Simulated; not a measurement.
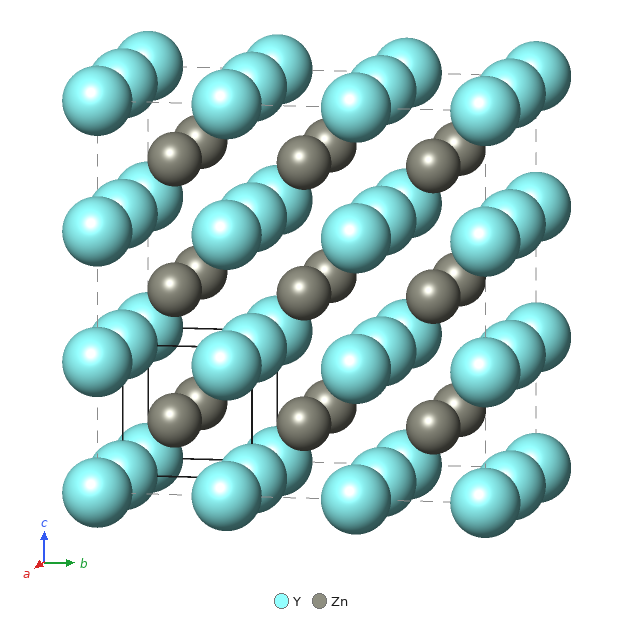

View slightly off an axis, drawn as a spheres-only model. The solid box is one conventional unit cell, and 2×3×3 cells are shown.

YZn, space group Pm-3m (No. 221), a = 3.45 Å, b = 3.45 Å, c = 3.45 Å, α = 90.00°, β = 90.00°, γ = 90.00°.

Theory: DFT r2SCAN, scalar-relativistic, plane waves, PAW. Numerical settings: a 500 eV plane-wave basis, a 12×12×12 mesh of k-points, Gaussian smearing of 0.1 eV, no spin polarisation.

### Is it conducting or gapped at this level?

No gap: in this calculation bands cross the Fermi level.

### What is the computed pressure?

The computed pressure is 7.5 GPa (compressed: it would expand).

Starting structure: a structure based on an entry of the Crystallography Open Database. The cell was then strained or its atoms displaced on purpose. It was run through an electronic-structure code as a DFT input.

At this level of theory the cell isn't at rest (compressed, at 7 GPa), so its distances can differ from those at equilibrium, the more so the softer the solid.

Run time: the r2SCAN single point behind this (2 atoms in its input) took 9.8 s of wall time on one thread of Arm Neoverse V2, with a peak memory of 0.43 GiB. The host was shared, so the time is rough. The program was a development build.
